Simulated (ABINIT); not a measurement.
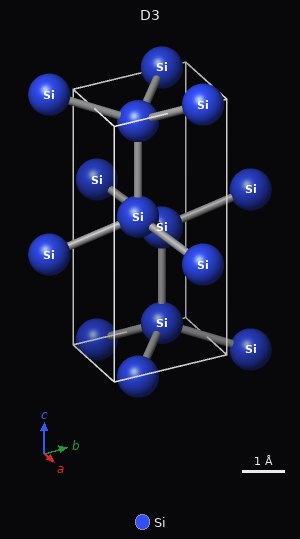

Crystalline Si (set up in P6_3/mmc), relaxed (cell and atoms) with several dispersion corrections. The picture shows the result with D3. Style: ball-and-stick. Shown: the cell of the calculation, slightly off an axis.

Computed with ABINIT 10.8.3: PBE, JTH PAW PBE v2.0. Settings: plane-wave cutoff 408.2 eV; k-point mesh 8 × 8 × 4; occupations fermi-dirac; smearing width 0.05 eV; optimiser BFGS; force threshold 0.02 eV/Å; no spin polarisation.

| dispersion correction | volume (Å³/atom) | a (Å) | c (Å) |
| --- | --- | --- | --- |
| D3 | 20.261 | 3.839 | 6.349 |
| D4 | 19.857 | 3.814 | 6.305 |
| D3(BJ) | ? | ? | ? |
| none | 20.419 | 3.850 | 6.363 |

Question: One row is withheld. What does the calculation give there?

Answer: With D3(BJ) the volume falls between D4 (19.857) and D3 (20.261). The calculation gives 19.881 Å³/atom (a = 3.816 Å, c = 6.308 Å). In order of volume: D4 < D3(BJ) < D3 < none; the spread is 2.8 %.

Whether another phase lies lower wasn't checked.

Wall-clock times with 4 atoms in the input: PBE cell relaxation, 57 s; PBE+D3 cell relaxation, 58 s; PBE+D4 cell relaxation, 59 s. They ran on one thread of Arm Neoverse V2. This isn't a like-for-like benchmark. The hosts were shared with other jobs.
